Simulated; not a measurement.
**MoIr: a relaxation**

Aim: relax the cell and atoms of MoIr.

Method: DFT LDA, scalar-relativistic, plane waves, PAW.

## 1. The system as given

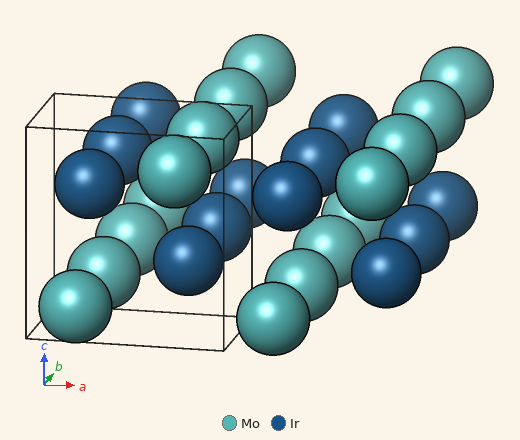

Start, viewed slightly off an axis; molybdenum teal, iridium blue. 2×3×1 cells are drawn. Atoms on the faces are drawn again on the opposite ones.

As a file:

```
Mo Ir
1.0
     4.42900    0.00000    0.00000
     0.00000    2.75200    0.00000
     0.00000    0.00000    4.80400
Mo Ir
2 2
Direct
  0.25000 0.00000 0.16700
  0.75000 0.00000 0.83300
  0.25000 0.50000 0.66700
  0.75000 0.50000 0.33300
```

Source of the structure: the Crystallography Open Database.

## 2. Probe: one point at the start

Input file input.yaml:

```yaml
crystal:
  lattice:
    - [4.429, 0.0, 0.0]
    - [0.0, 2.752, 0.0]
    - [0.0, 0.0, 4.804]
  atoms:
    - { symbol: Mo, position: [0.25, 0.0, 0.167] }
    - { symbol: Mo, position: [0.75, 0.0, 0.833] }
    - { symbol: Ir, position: [0.25, 0.5, 0.667] }
    - { symbol: Ir, position: [0.75, 0.5, 0.333] }
basis:
  ecutwfc: 420
kpoints:
  mp_grid: { grid: [4, 6, 4] }
hamiltonian:
  xc: lda
scf:
  occupations: { method: gaussian, width: 0.1 }
output:
  forces: true
  stress: true
  eigenvalues: true
```

The program printed, shortened:

```text
[...]
SCF converged after 6 iterations
Free energy (F): -33013.925916 eV
[...]
E sigma→0 (E₀):  -33013.920903 eV
Entropy (-TS):   -0.010026 eV (-2.506 meV/atom)
Fermi energy:    22.999698 eV
[...]
--- Forces (eV/Å), atoms counted from 1 ---
  atom   1  Mo     0.00000000     0.00000000     0.34865350
  atom   2  Mo     0.00000000     0.00000000    -0.34865350
  atom   3  Ir     0.00000000     0.00000000     0.55035479
  atom   4  Ir     0.00000000     0.00000000    -0.55035479
[...]
--- Stress (GPa, compression-positive) ---
       -6.089874       0.000000       0.000000
        0.000000     -10.471335       0.000000
        0.000000       0.000000      -8.458271
  P = ⅓ Tr σ = -8.3398 GPa (-83.398 kbar)
--- Band table (eV; the first three rows and the last of 36) ---
[...]
```

Wall time 4 s (1 thread of an Arm CPU, shared host); peak memory 0.34 GiB.

Read-out: pressure -8.3 GPa, largest force 0.55 eV/Å, gap on this mesh none (metal). Stress or forces are large, so a loose relaxation on a coarse mesh comes first.

(Continued in part 2 of 3.)
